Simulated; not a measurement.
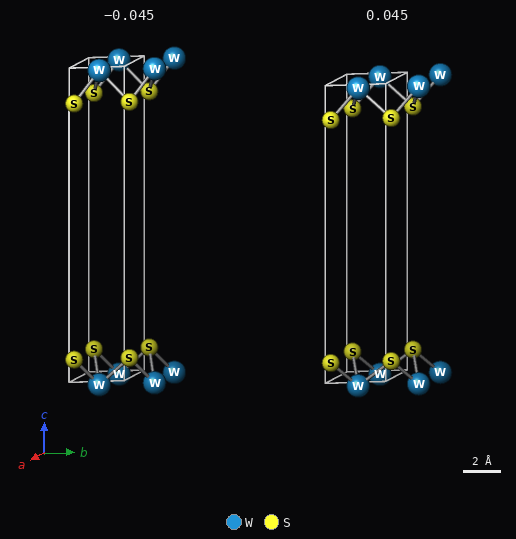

Solid WS2 (set up in P-6m2), under biaxial strain in the a–b plane (c and atoms relaxed), with energies (extrapolated to zero smearing) counted from the relaxed crystal, which is the row at zero. The picture shows the first and the last member. A ball-and-stick model of the cell of the calculation, repeated 2 × 2 × 1 with one cell outlined, seen slightly off an axis.

Computed with an electronic-structure code: DFT r2SCAN, scalar-relativistic, plane waves, PAW. (plane-wave cutoff 500 eV; k-point mesh 12 × 12 × 2; occupations gaussian; smearing width 0.02 eV; no spin polarisation; force threshold 0.008 eV/Å)

```
strain  energy (meV/atom)  a (Å)   c (Å)  band gap (eV)
−0.045              77.51  3.038  17.409           1.97
 −0.03              33.39  3.086  17.257           2.07
−0.015                  ?      ?       ?              ?
   0.0               0.00  3.181  16.951           1.89
 0.015               7.65  3.229  16.798           1.50
  0.03              29.74  3.277  16.646           1.15
 0.045              65.07  3.324  16.493           0.84
```

Q: One row is withheld. What does the calculation give there?

A: A parabola through three neighbouring rows (−0.045, −0.03, 0.0) gives, with Lagrange weights, (−0.3333)(77.51) + (1.0000)(33.39) + (0.3333)(0.00) = 7.56 meV/atom. The calculation gives 8.10 meV/atom (a = 3.133 Å, c = 17.104 Å). The estimate is 0.54 meV/atom too low. For the gap a parabola through the rows −0.045, −0.03, 0.0 gives 2.04 eV, and the calculation 2.15 eV (semilocal gaps, lower than measured ones as a rule). From the first member to the last: W–W 3.038 → 3.324 Å, S–W 2.381 → 2.445 Å.

The whole series:

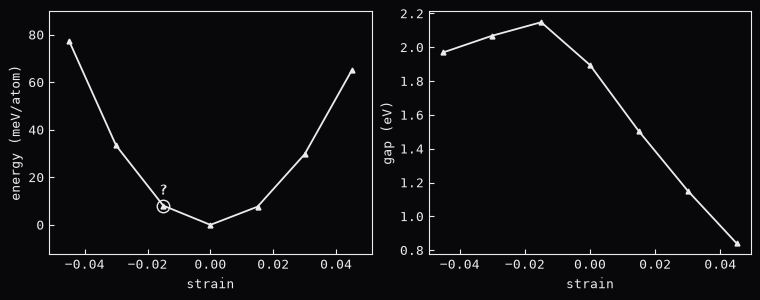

Whether another phase lies lower wasn't checked.

Limits of the set-up: without a dispersion correction the spacing of layers or molecules that only dispersion holds together is unreliable.

Wall-clock times with 3 atoms in the input, where recorded: r2SCAN single point, 33 s on one thread of Intel Xeon at 2.5 GHz (Skylake/Cascade Lake); r2SCAN cell relaxation (6 runs), 1.8 to 3 min each on one thread of AMD EPYC (Zen 3). Launch command: `dft run input.yaml --threads 1 --pin off --max-ram 2560MiB --backend cpu --events-out ev --progress --plain --runs-dir out`. The times give a sense of scale, and aren't a controlled comparison. The hosts were shared, and the program was a development build.
